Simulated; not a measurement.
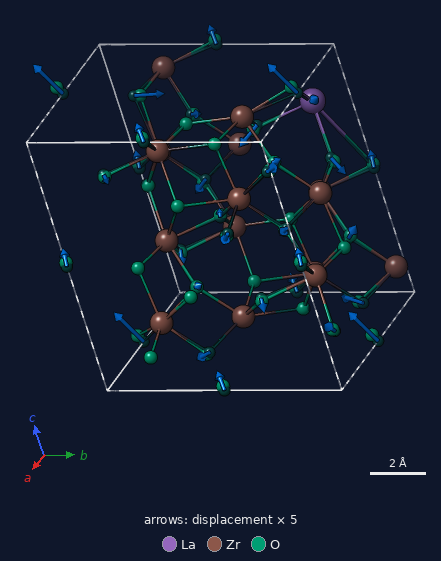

This is a relaxation of a defect cell of composition LaZr$_{15}$O$_{32}$ (cell charge −1). The starting structure is drawn faded, the final one solid; blue arrows show the displacements, magnified 5 times.

Style: ball-and-stick. Shown: the cell of the calculation, reduced to other axes (origin shifted), from a free direction. Lengths and directions refer to the drawn axes.

All numbers below come from DFT, PBE, plane-wave PAW, default files, scalar-relativistic.

Input
```yaml
crystal:
  lattice:
    - [-5.9964618041, 5.2023, 5.2551587544]
    - [4.3009381959, -5.2023, 5.2551587544]
    - [5.9964618041, 5.2023, -5.2551587544]
  atoms:
    - { symbol: La, position: [0.12435, 0.2426, 0.15795] }
    - { symbol: Zr, position: [0.62435, 0.7426, 0.15795] }
    - { symbol: Zr, position: [0.62435, 0.2426, 0.65795] }
    - { symbol: Zr, position: [0.12435, 0.7426, 0.65795] }
    - { symbol: Zr, position: [0.41535, 0.5074, 0.63175] }
    - { symbol: Zr, position: [0.91535, 0.0074, 0.63175] }
    - { symbol: Zr, position: [0.91535, 0.5074, 0.13175] }
    - { symbol: Zr, position: [0.41535, 0.0074, 0.13175] }
    - { symbol: Zr, position: [0.87565, 0.7574, 0.84205] }
    - { symbol: Zr, position: [0.37565, 0.2574, 0.84205] }
    - { symbol: Zr, position: [0.37565, 0.7574, 0.34205] }
    - { symbol: Zr, position: [0.87565, 0.2574, 0.34205] }
    - { symbol: Zr, position: [0.58465, 0.4926, 0.36825] }
    - { symbol: Zr, position: [0.08465, 0.9926, 0.36825] }
    - { symbol: Zr, position: [0.08465, 0.4926, 0.86825] }
    - { symbol: Zr, position: [0.58465, 0.9926, 0.86825] }
    - { symbol: O, position: [0.61755, 0.4641, 0.60245] }
    - { symbol: O, position: [0.11755, 0.9641, 0.60245] }
    - { symbol: O, position: [0.11755, 0.4641, 0.10245] }
    - { symbol: O, position: [0.61755, 0.9641, 0.10245] }
    - { symbol: O, position: [0.13835, 0.2859, 0.40345] }
    - { symbol: O, position: [0.63835, 0.7859, 0.40345] }
    - { symbol: O, position: [0.63835, 0.2859, 0.90345] }
    - { symbol: O, position: [0.13835, 0.7859, 0.90345] }
    - { symbol: O, position: [0.38245, 0.5359, 0.39755] }
    - { symbol: O, position: [0.88245, 0.0359, 0.39755] }
    - { symbol: O, position: [0.88245, 0.5359, 0.89755] }
    - { symbol: O, position: [0.38245, 0.0359, 0.89755] }
    - { symbol: O, position: [0.86165, 0.7141, 0.59655] }
    - { symbol: O, position: [0.36165, 0.2141, 0.59655] }
    - { symbol: O, position: [0.36165, 0.7141, 0.09655] }
    - { symbol: O, position: [0.86165, 0.2141, 0.09655] }
    - { symbol: O, position: [0.3389, 0.20785, 0.20045] }
    - { symbol: O, position: [0.8389, 0.70785, 0.20045] }
    - { symbol: O, position: [0.8389, 0.20785, 0.70045] }
    - { symbol: O, position: [0.3389, 0.70785, 0.70045] }
    - { symbol: O, position: [0.4926, 0.54215, 0.88105] }
    - { symbol: O, position: [0.9926, 0.04215, 0.88105] }
    - { symbol: O, position: [0.9926, 0.54215, 0.38105] }
    - { symbol: O, position: [0.4926, 0.04215, 0.38105] }
    - { symbol: O, position: [0.6611, 0.79215, 0.79955] }
    - { symbol: O, position: [0.1611, 0.29215, 0.79955] }
    - { symbol: O, position: [0.1611, 0.79215, 0.29955] }
    - { symbol: O, position: [0.6611, 0.29215, 0.29955] }
    - { symbol: O, position: [0.5074, 0.45785, 0.11895] }
    - { symbol: O, position: [0.0074, 0.95785, 0.11895] }
    - { symbol: O, position: [0.0074, 0.45785, 0.61895] }
    - { symbol: O, position: [0.5074, 0.95785, 0.61895] }
total_charge: -1
kpoints:
  mp_grid: { grid: [3, 3, 3] }
scf:
  occupations: { method: fermi_dirac, width: 0.01 }
hamiltonian:
  xc: pbe
  pseudopotentials: { kind: paw }
output:
  forces: true
  stress: true
  populations: true
  efg:
    quadrupole_moments_barn: { La: 0.206, Zr: -0.176, O: -0.02558 }
    contact_densities: true
relax:
  f_tol: 0.03
  max_steps: 40
```

Launched with:
```bash
dft run input.yaml --threads 4 --pin off --max-ram 8192MiB --backend cpu --events-out ev --progress --plain --runs-dir out
```

**Which element moves most?**

Oxygen: up to 0.35 Å, against 0.11 Å for lanthanum.

**What did the optimiser do to the structure, and how much energy did it gain?**

After 5 geometry steps the energy has fallen by 2.881 eV per cell of the calculation. The largest force component goes from 4.8 to 0.027 eV/Å. The largest move is that of O38, 0.35 Å along [2 −1 3]. By element the largest moves are O 0.35 Å, La 0.11 Å, Zr 0.07 Å. The cell doesn't change. Among the contacts that change: La1–O21 2.173 → 2.428 Å, La1–O46 2.158 → 2.411 Å, La1–O33 2.054 → 2.267 Å, La1–O38 2.064 → 2.237 Å. Among the angles between lasting bonds that change: La1–O38–Zr6 145.2° → 133.5°, Zr9–O46–Zr14 145.2° → 154.2°, La1–O19–Zr15 132.8° → 124.0°.

Limits of the set-up: the cell is charged, on a uniform background, and energies carry no finite-size correction.

Cost: a run of the calculation behind this (48 atoms in its input) needed 2.2 min of wall time on 4 threads of AMD EPYC 9R45 (Zen 5), with a peak memory of 4.1 GiB. The host was shared with other jobs. The program was a development build.
